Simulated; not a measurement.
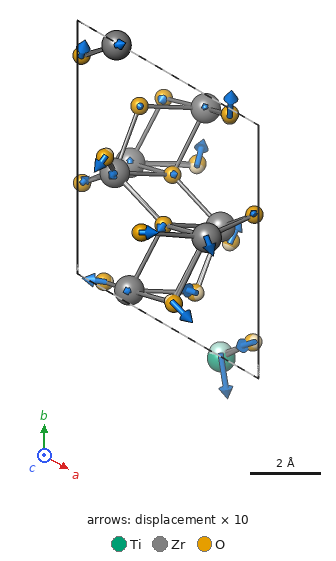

This is a relaxation of a defect cell of composition Zr7TiO16. The starting structure is drawn faded, the final one solid; blue arrows show the displacements, magnified 10 times.

The picture is a ball-and-stick view of the cell of the calculation, seen along the c axis.

Method: DFT PBEsol, scalar-relativistic, plane waves, PAW. (plane-wave cutoff 420 eV; k-point mesh 2 × 2 × 2; occupations gaussian; smearing width 0.02 eV; mesh shifted by (0.5, 0.5, 0.5); no spin polarisation; atoms relaxed in a fixed cell; force threshold 0.03 eV/Å; at most 40 steps)

What happened in the run?

Answer. The Ti atom moves most: 0.14 Å along [1 −3 −1]. Largest moves by element: Ti 0.14 Å, O 0.11 Å, Zr 0.07 Å. The cell stays as it was. Near-neighbour distances that change, for instance: O–Ti 2.050 → 1.849 Å, O–Ti 2.060 → 1.903 Å, O–Ti 2.152 → 2.005 Å, O–Ti 2.252 → 2.381 Å. Bond angles that change, for instance: Ti–O–Zr 146.3° → 150.2°, Ti–O–Zr 105.9° → 109.8°, Zr–O–Zr 146.3° → 142.5°. After 6 geometry steps the energy has fallen by 0.452 eV per cell of the calculation. The largest force component goes from 1.5 to 0.003 eV/Å. The run took 30 s on 8 threads of Arm Neoverse V1, with other jobs on the host, peak memory 0.96 GiB.

Limits of the set-up: the periodic images lie only 6.7 Å apart, so the values are limited by the cell's size.
